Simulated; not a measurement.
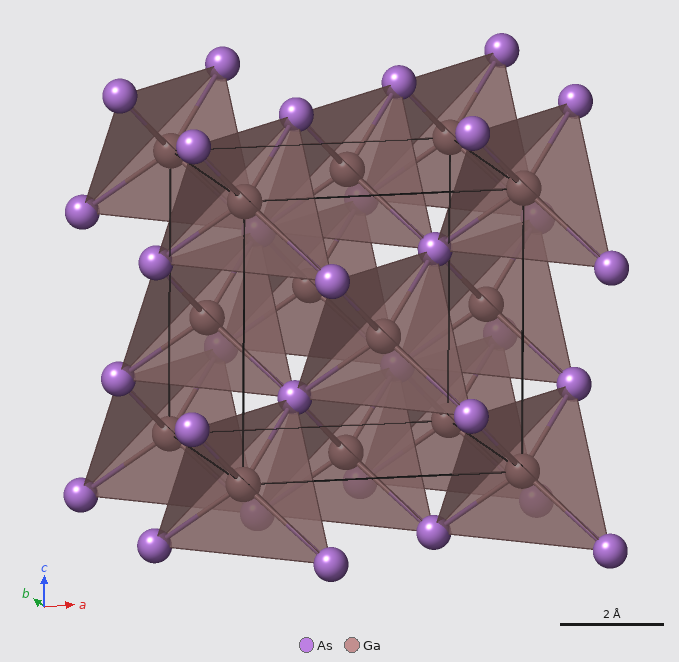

An orthographic polyhedral view of the structure, slightly off an axis. Thin lines show the drawn cell (a repeat of the simulation cell), with boundary atoms drawn in all their periodic places. A few atoms beyond the faces are included.

GaAs, a = 5.65 Å, b = 5.65 Å, c = 5.65 Å, α = 91.07°, β = 90.00°, γ = 90.00°.

The calculation used DFT LDA, scalar-relativistic, plane waves, PAW, with plane waves up to 420 eV, k-points about 0.19 Å⁻¹ apart, Gaussian smearing of 0.03 eV, no spin polarisation.

What is the band gap, if any?

Answer. A semiconductor at this level, with a gap of 0.26 eV on the k-mesh (the true edges may lie between mesh points, so the gap can be somewhat smaller).

What pressure does the calculation give for this cell?

Answer. The computed pressure is -1.8 GPa (stretched: it would shrink).

The structure was taken from a structure as deposited in the Crystallography Open Database. The cell was then strained or its atoms displaced on purpose. A calculation with the program used it as input.

The LDA single point behind this (2 atoms in its input) needed 9.1 s (wall time) on one thread (processor not recorded). Launch command: `dft run input.yaml --threads 1 --pin off --max-ram 1228MiB --backend cpu --events-out ev --progress --plain --runs-dir out`. The program was a development build.
